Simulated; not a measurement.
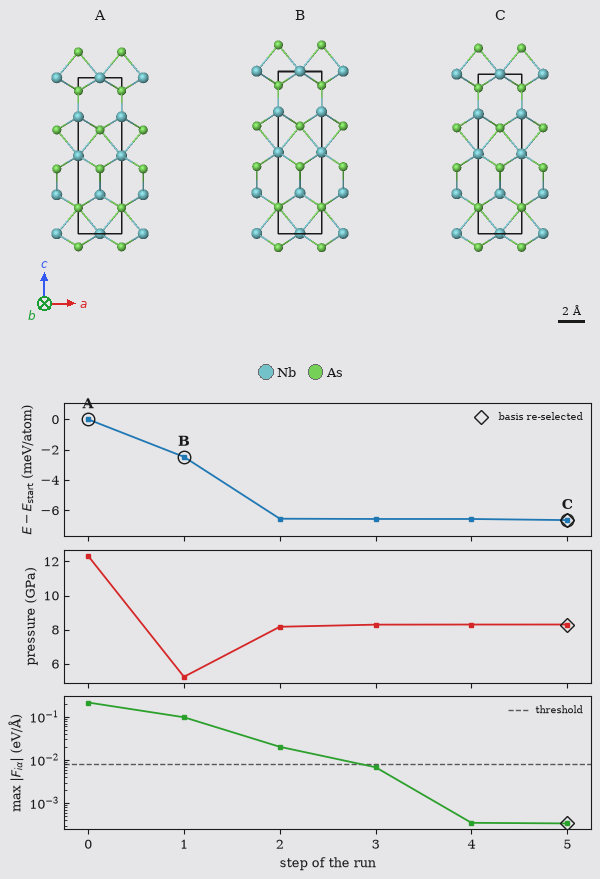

Frames of a relaxation of crystalline NbAs (set up in I4_1md), marked on the history of the run. A ball-and-stick model of the cell of the calculation, seen along the b axis.

Case: biaxial strain in the a-b plane of -4.0 %; c and atoms relaxed.

Computed with DFT PBE, scalar-relativistic, plane waves, PAW. Set-up: plane-wave cutoff 420 eV; k-point mesh 10 × 10 × 4; occupations gaussian; smearing width 0.1 eV; no spin polarisation; cell relaxed at fixed a, b, gamma; force threshold 0.008 eV/Å; at most 40 steps.

> Describe the path.

The energy falls by 6.6 meV per atom in 4 accepted moves (5 points after the start). The largest force component goes from 0.22 to 0.00034 eV/Å. The pressure goes from 12.33 to 8.30 GPa. The SCF was repeated once at an unchanged geometry on a basis and grid sized afresh for the cell, which shifted the energy by 0.1 meV per atom at most. The largest moves relative to the cell, 0.015 Å, are those of Nb and As atoms. Largest moves by element: As 0.015 Å, Nb 0.015 Å. Cell: a = b unchanged at 3.335 Å, c 12.031 → 12.294 Å (+2.2 %). Volume +2.2 %. Among the contacts that change: As–Nb 2.565 → 2.586 Å, As–Nb 2.602 → 2.612 Å. Bond angles that change, for instance: As–Nb–As 133.6° → 131.5°, Nb–As–Nb 133.6° → 131.5°. The space group stays I4_1md (No. 109). Cost: 3.1 min on 1 thread of Intel(R) Xeon(R) 6975P-C (Granite Rapids) (shared host), peak memory 0.71 GiB. Energy changes below include the shifts from bases selected anew. From step 0 to 1: Nb and As atoms move most (0.02 Å), volume +4.0 %, energy −2.5 meV per atom. From step 1 to 5: volume −1.8 %, energy −4.2 meV per atom.
